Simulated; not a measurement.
# NbP2: geometry relaxation (part 1 of 2)

NbP2 (6 atoms in the cell), computed with DFT PBEsol, scalar-relativistic, plane waves, PAW, no spin polarisation.

The structure derives from a Materials Project entry. Figures and captions count atoms from 1; the log counts them from 0 in places.

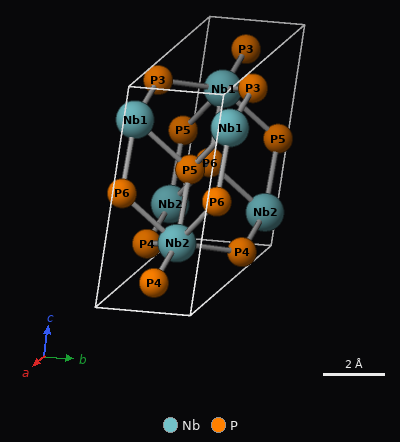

Figure 1. The input geometry (ball-and-stick view of the cell 2 times as large as that of the calculation, set on its symmetry axes, seen slightly off an axis; atoms are numbered from 1 in the order of the input). An atom can appear more than once, as a periodic image.

**Key numbers**

- outcome: converged
- space group (tolerance 0.01 Å): C2/m (12)
- electrons treated: 46
- free energy: −11955.8513 eV
- Fermi energy: 13.291 eV
- gap on the k-point mesh: none (metallic)
- pressure: −0.01 GPa
- final volume: 93.71 Å³
- largest force (length of the vector) at the end: 0.001 eV/Å
- final cell: a = 4.697 Å, b = 4.697 Å, c = 7.495 Å, α = 117.01°, β = 117.01°, γ = 40.35°
- hardware: 2 threads of Arm Neoverse V2, 24 GiB of memory available, shared host
- wall time: 2.6 min (CPU time 5.2 min)
- peak memory: 0.78 GiB

**Input**
```yaml
crystal:
  lattice:
    - [4.4440017392, -1.6518649596, 0.0]
    - [4.4440017392, 1.6518649596, 0.0]
    - [-3.6822424675, 0.0, 6.6228937678]
  atoms:
    - { symbol: Nb, position: [0.84014981, 0.84014981, 0.79883344] }
    - { symbol: Nb, position: [0.15985019, 0.15985019, 0.20116656] }
    - { symbol: P, position: [0.59729157, 0.59729157, 0.90151873] }
    - { symbol: P, position: [0.40270843, 0.40270843, 0.09848127] }
    - { symbol: P, position: [0.13267672, 0.13267672, 0.52639047] }
    - { symbol: P, position: [0.86732328, 0.86732328, 0.47360953] }
basis:
  ecutwfc: 420
kpoints:
  mp_grid: { grid: [12, 12, 6] }
hamiltonian:
  xc: pbesol
scf:
  occupations: { method: gaussian, width: 0.1 }
output:
  forces: true
  stress: true
  eigenvalues: true
  write_density: true
  write_potential: true
  elf: true
  volumetric_format: npy
relax:
  adjacent_minimum: "off"
  f_tol: 0.005
  max_steps: 80
  cell: { stress_tol: 0.05 }
```

Run as:
```bash
dft run input.yaml --threads 2 --pin off --max-ram 5120MiB --backend cpu --events-out ev --progress --plain --runs-dir out
```

**The program's output**
```
Engine: dft, aarch64-unknown-linux-gnu
Pseudopotentials: kind: paw
Pseudopotential: Nb, paw, valence charge 13, recommended cutoff 420 eV (normal), Nb.paw
Pseudopotential: P, paw, valence charge 5, recommended cutoff 420 eV (normal), P.paw
Functional definition: PBEsol
  exchange = pbesol_x
  correlation = pbesol_c
Crystal: 6 atoms, lattice volume = 97.236 Å³
Basis set: ecut = 420 eV, 1899 PW (Γ), exchange–correlation on 64×64×108 points (8 copies of the dense FFT grid, shifted against one another)
Bands: 29, of which v1, the nominal top of the filled ones, is band 23 counted from 1 (22 counted from 0)
Symmetry: 4 space group operations
Space group: C2/m (ITA 12), of the structure as read, at distance tolerance 4.6e-5 Å
k-points: 242 of 864
Non-local potential: Nb, projectors of the file, l = 0: 3, l = 1: 2, l = 2: 2, l = 3: 1
Non-local potential: P, projectors of the file, l = 0: 2, l = 1: 2, l = 2: 2
PAW form: soft (Blöchl's): semilocal exchange-correlation on the pseudo side does not see the compensation charge
PAW frozen core: Nb, regenerated for the run's functional, and the local potential with it (the file was generated under x = pbe(κ = 0.804, μ = 0.2195149727645171), c = pbe(β = 0.06672455060314922))
PAW frozen core: P, regenerated for the run's functional, and the local potential with it (the file was generated under x = pbe(κ = 0.804, μ = 0.2195149727645171), c = pbe(β = 0.06672455060314922))
PAW one-centre angular grid: Nb, 590 points (default); XC on 64 Gauss nodes
PAW one-centre angular grid: P, 110 points (default); XC on 64 Gauss nodes
Initial density: superposition of atomic densities (neutral atoms: chi_scale 0, normalization atom), corrected by the library's trained network
Initial wavefunctions: pseudopotential atomic-orbital guess
Functional: x = pbesol(κ = 0.804, μ = 0.12345679012345678), c = pbesol(β = 0.046)
SCF iter   1: F=—  HF=-11955.782814 eV  |F-HF|=—  |Δ(HF+E_count)|=         —  Δρ=6.29e-3  dr2=4.41e-2  ethr=1.77e-3  ⟨swp⟩=6.0  Hψ=34418  notcnv=0
preconditioner: auto → Kerker (q_TF=auto, 2.408 Å⁻¹)  [metal: Δε(μ)=0.031 eV  Ē_g=7.100 eV  σ=0.100 eV  W_gap=0.17  n_scr=20 (ndim 8)  ℏωp=20.6 eV  f_vac=0.000  D(μ)=0.30/eV (n_scr^D=0)]
SCF iter   2: F=—  HF=-11955.780626 eV  |F-HF|=—  |Δ(HF+E_count)|=   2.19e-3  Δρ=3.53e-3  dr2=1.47e-2  ethr=9.58e-5  ⟨swp⟩=1.0  Hψ=8957  notcnv=0  defer=1
SCF iter   3: F=—  HF=-11955.779527 eV  |F-HF|=—  |Δ(HF+E_count)|=   1.10e-3  Δρ=3.23e-4  dr2=3.52e-4  ethr=3.21e-5  ⟨swp⟩=2.2  Hψ=9003  notcnv=0  defer=1
SCF iter   4: F=—  HF=-11955.779467 eV  |F-HF|=—  |Δ(HF+E_count)|=   6.01e-5  Δρ=1.16e-4  dr2=3.04e-5  ethr=7.65e-7  ⟨swp⟩=2.2  Hψ=9320  notcnv=0  defer=1
SCF iter   5: F=—  HF=-11955.779460 eV  |F-HF|=—  |Δ(HF+E_count)|=   7.23e-6  Δρ=2.25e-5  dr2=8.48e-7  ethr=6.62e-8  ⟨swp⟩=2.0  Hψ=8898  notcnv=0  defer=1
SCF iter   6: F=-11955.779460 eV  HF=-11955.779460 eV  |F-HF|=1.78e-8  |Δ(HF+E_count)|=   9.94e-8  Δρ=5.19e-6  dr2=4.35e-8  ethr=2.17e-10  ⟨swp⟩=12.8  Hψ=52478  notcnv=0
SCF 1 converged in 6 iterations: F = -11955.779460 eV  dr2 = 4.35e-8
  greatest PAW one-centre occupation: 0.998 electrons in one spin orbital (limit 2), on the Nb atom at site 1 (counted from 0), in its partial waves of l = 0
relax step   1: F+E_penalty+E_count = -11955.77945980 eV  Δ(F+E_penalty+E_count) = +0.000e0 eV  max|allowed force component| = 3.180e-1 eV/Å  Δτ_max = 0.0000 Å  P = -5.487 GPa  Ω = 97.236 Å³  (6 SCF iters, dr2 threshold 1.00e-7 eV, accepted)
Crystal: 6 atoms, lattice volume = 90.407 Å³
Basis set: ecut = 420 eV, 1769 PW (Γ), exchange–correlation on 64×64×108 points (8 copies of the dense FFT grid, shifted against one another)
Initial density: handed on by an earlier stage of this run
Initial wavefunctions: those handed on with the density
iter 1 solved again at ethr=4.30e-4 eV; its pass at ethr=3.10e-3 eV (dr2=1.98e-1 eV) is discarded
SCF iter   1: F=—  HF=-11955.798288 eV  |F-HF|=—  |Δ(HF+E_count)|=         —  Δρ=8.09e-3  dr2=1.97e-1  ethr=4.30e-4  ⟨swp⟩=1.0  Hψ=38405  notcnv=0
preconditioner: auto → Kerker (q_TF=auto, 2.438 Å⁻¹)  [metal: Δε(μ)=0.012 eV  Ē_g=7.433 eV  σ=0.100 eV  W_gap=0.07  n_scr=20 (ndim 8)  ℏωp=21.4 eV  f_vac=0.000  D(μ)=0.49/eV (n_scr^D=2)]
SCF iter   2: F=—  HF=-11955.772228 eV  |F-HF|=—  |Δ(HF+E_count)|=   2.61e-2  Δρ=4.03e-3  dr2=4.94e-2  ethr=4.29e-4  ⟨swp⟩=1.1  Hψ=7042  notcnv=0
SCF iter   3: F=—  HF=-11955.762319 eV  |F-HF|=—  |Δ(HF+E_count)|=   9.91e-3  Δρ=1.20e-3  dr2=4.47e-3  ethr=1.07e-4  ⟨swp⟩=2.4  Hψ=10096  notcnv=0
SCF iter   4: F=—  HF=-11955.761446 eV  |F-HF|=—  |Δ(HF+E_count)|=   8.73e-4  Δρ=4.54e-4  dr2=2.62e-4  ethr=9.73e-6  ⟨swp⟩=2.1  Hψ=9185  notcnv=0
SCF iter   5: F=—  HF=-11955.761403 eV  |F-HF|=—  |Δ(HF+E_count)|=   4.31e-5  Δρ=9.81e-5  dr2=1.23e-5  ethr=5.71e-7  ⟨swp⟩=2.4  Hψ=10306  notcnv=0
SCF iter   6: F=-11955.761402 eV  HF=-11955.761402 eV  |F-HF|=9.74e-8  |Δ(HF+E_count)|=   9.25e-7  Δρ=1.86e-5  dr2=3.79e-7  ethr=1.30e-9  ⟨swp⟩=8.9  Hψ=54173  notcnv=0
SCF 2 converged in 6 iterations: F = -11955.761402 eV  dr2 = 3.79e-7
relax step   2: F+E_penalty+E_count = -11955.76140168 eV  Δ(F+E_penalty+E_count) = +1.806e-2 eV  max|allowed force component| = 4.602e-1 eV/Å  Δτ_max = 0.0532 Å  P = +5.672 GPa  Ω = 90.407 Å³  energy of the carried Pulay correction = +1.306e-3 eV  (6 SCF iters, dr2 threshold 6.00e-7 eV, rejected (line search))
Crystal: 6 atoms, lattice volume = 93.872 Å³
Basis set: ecut = 420 eV, 1843 PW (Γ), exchange–correlation on 64×64×108 points (8 copies of the dense FFT grid, shifted against one another)
iter 1 solved again at ethr=1.49e-4 eV; its pass at ethr=3.10e-3 eV (dr2=6.87e-2 eV) is discarded
SCF iter   1: F=—  HF=-11955.863515 eV  |F-HF|=—  |Δ(HF+E_count)|=         —  Δρ=4.73e-3  dr2=6.88e-2  ethr=1.49e-4  ⟨swp⟩=1.0  Hψ=40915  notcnv=0
preconditioner: auto → Kerker (q_TF=auto, 2.422 Å⁻¹)  [metal: Δε(μ)=0.021 eV  Ē_g=7.311 eV  σ=0.100 eV  W_gap=0.11  n_scr=20 (ndim 8)  ℏωp=21.0 eV  f_vac=0.000  D(μ)=0.37/eV (n_scr^D=0)]
SCF iter   2: F=—  HF=-11955.854364 eV  |F-HF|=—  |Δ(HF+E_count)|=   9.15e-3  Δρ=2.40e-3  dr2=1.80e-2  ethr=1.49e-4  ⟨swp⟩=1.1  Hψ=7033  notcnv=0
SCF iter   3: F=—  HF=-11955.850631 eV  |F-HF|=—  |Δ(HF+E_count)|=   3.73e-3  Δρ=7.09e-4  dr2=1.26e-3  ethr=3.91e-5  ⟨swp⟩=2.4  Hψ=9652  notcnv=0
SCF iter   4: F=—  HF=-11955.850356 eV  |F-HF|=—  |Δ(HF+E_count)|=   2.75e-4  Δρ=1.98e-4  dr2=5.35e-5  ethr=2.75e-6  ⟨swp⟩=2.0  Hψ=9445  notcnv=0
SCF iter   5: F=—  HF=-11955.850348 eV  |F-HF|=—  |Δ(HF+E_count)|=   8.42e-6  Δρ=3.40e-5  dr2=2.02e-6  ethr=1.16e-7  ⟨swp⟩=2.2  Hψ=10401  notcnv=0
SCF iter   6: F=—  HF=-11955.850348 eV  |F-HF|=—  |Δ(HF+E_count)|=   3.12e-7  Δρ=7.53e-6  dr2=6.50e-8  ethr=4.40e-9  ⟨swp⟩=2.0  Hψ=10214  notcnv=0
SCF iter   7: F=—  HF=-11955.850348 eV  |F-HF|=—  |Δ(HF+E_count)|=   1.19e-9  Δρ=1.68e-6  dr2=4.03e-9  ethr=1.41e-10  ⟨swp⟩=2.5  Hψ=10386  notcnv=0
SCF iter   8: F=—  HF=-11955.850348 eV  |F-HF|=—  |Δ(HF+E_count)|=  2.02e-10  Δρ=3.59e-7  dr2=2.07e-10  ethr=8.77e-12  ⟨swp⟩=2.3  Hψ=10044  notcnv=0
SCF iter   9: F=-11955.850348 eV  HF=-11955.850348 eV  |F-HF|=1.82e-12  |Δ(HF+E_count)|=  1.46e-11  Δρ=7.68e-8  dr2=6.87e-12  ethr=1.00e-12  ⟨swp⟩=6.5  Hψ=33024  notcnv=0
SCF 3 converged in 9 iterations: F = -11955.850348 eV  dr2 = 6.87e-12
relax step   3: F+E_penalty+E_count = -11955.85034825 eV  Δ(F+E_penalty+E_count) = -7.089e-2 eV  max|allowed force component| = 1.424e-1 eV/Å  Δτ_max = 0.0210 Å  P = -0.266 GPa  Ω = 93.872 Å³  energy of the carried Pulay correction = +6.314e-4 eV  (9 SCF iters, accepted)
Crystal: 6 atoms, lattice volume = 93.639 Å³
Basis set: ecut = 420 eV, 1835 PW (Γ), exchange–correlation on 64×64×108 points (8 copies of the dense FFT grid, shifted against one another)
iter 1 solved again at ethr=4.41e-7 eV; its pass at ethr=3.10e-3 eV (dr2=2.03e-4 eV) is discarded
SCF iter   1: F=—  HF=-11955.851447 eV  |F-HF|=—  |Δ(HF+E_count)|=         —  Δρ=3.83e-4  dr2=2.22e-4  ethr=4.41e-7  ⟨swp⟩=2.9  Hψ=37051  notcnv=0
preconditioner: auto → Kerker (q_TF=auto, 2.423 Å⁻¹)  [metal: Δε(μ)=0.023 eV  Ē_g=7.306 eV  σ=0.100 eV  W_gap=0.13  n_scr=20 (ndim 8)  ℏωp=21.0 eV  f_vac=0.000  D(μ)=0.37/eV (n_scr^D=0)]
SCF iter   2: F=—  HF=-11955.851411 eV  |F-HF|=—  |Δ(HF+E_count)|=   3.60e-5  Δρ=2.08e-4  dr2=6.34e-5  ethr=4.41e-7  ⟨swp⟩=1.1  Hψ=7095  notcnv=0
SCF iter   3: F=—  HF=-11955.851395 eV  |F-HF|=—  |Δ(HF+E_count)|=   1.62e-5  Δρ=3.29e-5  dr2=2.30e-6  ethr=1.38e-7  ⟨swp⟩=2.0  Hψ=9360  notcnv=0
iter 4 did not close the SCF: its close was put off for the readings that it lacked (scf_convergence_deferred on its scf_iter line)
SCF iter   4: F=-11955.851394 eV  HF=-11955.851394 eV  |F-HF|=7.42e-8  |Δ(HF+E_count)|=   5.88e-7  Δρ=9.78e-6  dr2=1.52e-7  ethr=5.00e-9  ⟨swp⟩=2.0  Hψ=9474  notcnv=0
iter 5 did not close the SCF: its close was put off for the readings that it lacked (scf_convergence_deferred on its scf_iter line)
SCF iter   5: F=-11955.851394 eV  HF=-11955.851394 eV  |F-HF|=3.49e-9  |Δ(HF+E_count)|=   2.13e-8  Δρ=1.81e-6  dr2=6.26e-9  ethr=3.31e-10  ⟨swp⟩=2.2  Hψ=9866  notcnv=0
SCF iter   6: F=-11955.851394 eV  HF=-11955.851394 eV  |F-HF|=2.93e-10  |Δ(HF+E_count)|=  8.19e-10  Δρ=4.29e-7  dr2=4.48e-10  ethr=1.36e-11  ⟨swp⟩=5.1  Hψ=38046  notcnv=0
SCF 4 converged in 6 iterations: F = -11955.851394 eV  dr2 = 4.48e-10
relax step   4: F+E_penalty+E_count = -11955.85139397 eV  Δ(F+E_penalty+E_count) = -1.046e-3 eV  max|allowed force component| = 8.644e-2 eV/Å  Δτ_max = 0.0028 Å  P = +0.116 GPa  Ω = 93.639 Å³  energy of the carried Pulay correction = +6.760e-4 eV  (6 SCF iters, dr2 threshold 6.00e-7 eV, accepted)
Crystal: 6 atoms, lattice volume = 93.739 Å³
Basis set: ecut = 420 eV, 1839 PW (Γ), exchange–correlation on 64×64×108 points (8 copies of the dense FFT grid, shifted against one another)
iter 1 solved again at ethr=1.50e-6 eV; its pass at ethr=3.10e-3 eV (dr2=6.90e-4 eV) is discarded
SCF iter   1: F=—  HF=-11955.851904 eV  |F-HF|=—  |Δ(HF+E_count)|=         —  Δρ=5.83e-4  dr2=6.82e-4  ethr=1.50e-6  ⟨swp⟩=2.1  Hψ=33239  notcnv=0
preconditioner: auto → Kerker (q_TF=auto, 2.423 Å⁻¹)  [metal: Δε(μ)=0.034 eV  Ē_g=7.302 eV  σ=0.100 eV  W_gap=0.19  n_scr=20 (ndim 8)  ℏωp=21.0 eV  f_vac=0.000  D(μ)=0.36/eV (n_scr^D=0)]
SCF iter   2: F=—  HF=-11955.851822 eV  |F-HF|=—  |Δ(HF+E_count)|=   8.23e-5  Δρ=3.24e-4  dr2=2.23e-4  ethr=1.48e-6  ⟨swp⟩=1.0  Hψ=7022  notcnv=0
SCF iter   3: F=—  HF=-11955.851775 eV  |F-HF|=—  |Δ(HF+E_count)|=   4.66e-5  Δρ=4.03e-5  dr2=5.98e-6  ethr=4.86e-7  ⟨swp⟩=2.1  Hψ=9138  notcnv=0
iter 4 did not close the SCF: its close was put off for the readings that it lacked (scf_convergence_deferred on its scf_iter line)
SCF iter   4: F=-11955.851774 eV  HF=-11955.851774 eV  |F-HF|=1.92e-7  |Δ(HF+E_count)|=   1.20e-6  Δρ=1.28e-5  dr2=2.79e-7  ethr=1.30e-8  ⟨swp⟩=2.0  Hψ=9049  notcnv=0
iter 5 did not close the SCF: its close was put off for the readings that it lacked (scf_convergence_deferred on its scf_iter line)
SCF iter   5: F=-11955.851774 eV  HF=-11955.851774 eV  |F-HF|=4.83e-9  |Δ(HF+E_count)|=   5.62e-8  Δρ=2.44e-6  dr2=9.28e-9  ethr=6.06e-10  ⟨swp⟩=2.1  Hψ=9551  notcnv=0
SCF iter   6: F=-11955.851774 eV  HF=-11955.851774 eV  |F-HF|=4.29e-10  |Δ(HF+E_count)|=   1.89e-9  Δρ=6.11e-7  dr2=7.36e-10  ethr=2.02e-11  ⟨swp⟩=5.3  Hψ=39650  notcnv=0
SCF 5 converged in 6 iterations: F = -11955.851774 eV  dr2 = 7.36e-10
relax step   5: F+E_penalty+E_count = -11955.85177421 eV  Δ(F+E_penalty+E_count) = -3.802e-4 eV  max|allowed force component| = 1.858e-2 eV/Å  Δτ_max = 0.0062 Å  P = -0.051 GPa  Ω = 93.739 Å³  energy of the carried Pulay correction = +6.569e-4 eV  (6 SCF iters, dr2 threshold 4.67e-7 eV, accepted)
Crystal: 6 atoms, lattice volume = 93.712 Å³
iter 1 solved again at ethr=2.30e-7 eV; its pass at ethr=3.10e-3 eV (dr2=1.06e-4 eV) is discarded
SCF iter   1: F=—  HF=-11955.851825 eV  |F-HF|=—  |Δ(HF+E_count)|=         —  Δρ=3.14e-4  dr2=1.03e-4  ethr=2.30e-7  ⟨swp⟩=2.1  Hψ=35735  notcnv=0
preconditioner: auto → Kerker (q_TF=auto, 2.423 Å⁻¹)  [metal: Δε(μ)=0.041 eV  Ē_g=7.306 eV  σ=0.100 eV  W_gap=0.22  n_scr=20 (ndim 8)  ℏωp=21.0 eV  f_vac=0.000  D(μ)=0.37/eV (n_scr^D=0)]
SCF iter   2: F=—  HF=-11955.851809 eV  |F-HF|=—  |Δ(HF+E_count)|=   1.58e-5  Δρ=1.79e-4  dr2=3.37e-5  ethr=2.25e-7  ⟨swp⟩=1.0  Hψ=7021  notcnv=0
SCF iter   3: F=—  HF=-11955.851797 eV  |F-HF|=—  |Δ(HF+E_count)|=   1.17e-5  Δρ=2.03e-5  dr2=1.01e-6  ethr=7.32e-8  ⟨swp⟩=2.4  Hψ=10142  notcnv=0
SCF iter   4: F=—  HF=-11955.851797 eV  |F-HF|=—  |Δ(HF+E_count)|=   1.84e-7  Δρ=6.42e-6  dr2=8.38e-8  ethr=2.19e-9  ⟨swp⟩=2.4  Hψ=9422  notcnv=0
iter 5 did not close the SCF: its close was put off for the readings that it lacked (scf_convergence_deferred on its scf_iter line)
SCF iter   5: F=-11955.851797 eV  HF=-11955.851797 eV  |F-HF|=1.47e-9  |Δ(HF+E_count)|=   1.33e-8  Δρ=1.38e-6  dr2=2.95e-9  ethr=1.82e-10  ⟨swp⟩=2.2  Hψ=9233  notcnv=0
SCF iter   6: F=-11955.851797 eV  HF=-11955.851797 eV  |F-HF|=2.06e-10  |Δ(HF+E_count)|=  4.49e-10  Δρ=3.72e-7  dr2=3.07e-10  ethr=6.41e-12  ⟨swp⟩=4.7  Hψ=37391  notcnv=0
SCF 6 converged in 6 iterations: F = -11955.851797 eV  dr2 = 3.07e-10
relax step   6: F+E_penalty+E_count = -11955.85179695 eV  Δ(F+E_penalty+E_count) = -2.274e-5 eV  max|allowed force component| = 1.434e-2 eV/Å  Δτ_max = 0.0034 Å  P = +0.004 GPa  Ω = 93.712 Å³  energy of the carried Pulay correction = +6.620e-4 eV  (6 SCF iters, dr2 threshold 5.90e-8 eV, accepted)
Crystal: 6 atoms, lattice volume = 93.713 Å³
iter 1 solved again at ethr=3.85e-8 eV; its pass at ethr=3.10e-3 eV (dr2=1.77e-5 eV) is discarded
SCF iter   1: F=—  HF=-11955.851862 eV  |F-HF|=—  |Δ(HF+E_count)|=         —  Δρ=1.62e-4  dr2=1.69e-5  ethr=3.85e-8  ⟨swp⟩=2.6  Hψ=35949  notcnv=0
preconditioner: auto → Kerker (q_TF=auto, 2.423 Å⁻¹)  [metal: Δε(μ)=0.037 eV  Ē_g=7.305 eV  σ=0.100 eV  W_gap=0.20  n_scr=20 (ndim 8)  ℏωp=21.0 eV  f_vac=0.000  D(μ)=0.36/eV (n_scr^D=0)]
SCF iter   2: F=—  HF=-11955.851859 eV  |F-HF|=—  |Δ(HF+E_count)|=   2.93e-6  Δρ=9.41e-5  dr2=5.79e-6  ethr=3.68e-8  ⟨swp⟩=1.0  Hψ=7018  notcnv=0
SCF iter   3: F=—  HF=-11955.851856 eV  |F-HF|=—  |Δ(HF+E_count)|=   3.48e-6  Δρ=8.19e-6  dr2=6.25e-8  ethr=1.26e-8  ⟨swp⟩=2.4  Hψ=10754  notcnv=0
iter 4 did not close the SCF: its close was put off for the readings that it lacked (scf_convergence_deferred on its scf_iter line)
SCF iter   4: F=-11955.851856 eV  HF=-11955.851856 eV  |F-HF|=9.82e-10  |Δ(HF+E_count)|=   6.45e-9  Δρ=2.17e-6  dr2=4.11e-9  ethr=1.36e-10  ⟨swp⟩=2.5  Hψ=11111  notcnv=0
iter 5 did not close the SCF: its close was put off for the readings that it lacked (scf_convergence_deferred on its scf_iter line)
SCF iter   5: F=-11955.851856 eV  HF=-11955.851856 eV  |F-HF|=9.46e-11  |Δ(HF+E_count)|=  8.73e-11  Δρ=3.80e-7  dr2=2.45e-10  ethr=8.94e-12  ⟨swp⟩=2.3  Hψ=10679  notcnv=0
SCF iter   6: F=-11955.851856 eV  HF=-11955.851856 eV  |F-HF|=1.09e-11  |Δ(HF+E_count)|=    0.00e0  Δρ=1.12e-7  dr2=2.04e-11  ethr=1.00e-12  ⟨swp⟩=5.0  Hψ=32696  notcnv=0
SCF 7 converged in 6 iterations: F = -11955.851856 eV  dr2 = 2.04e-11
```
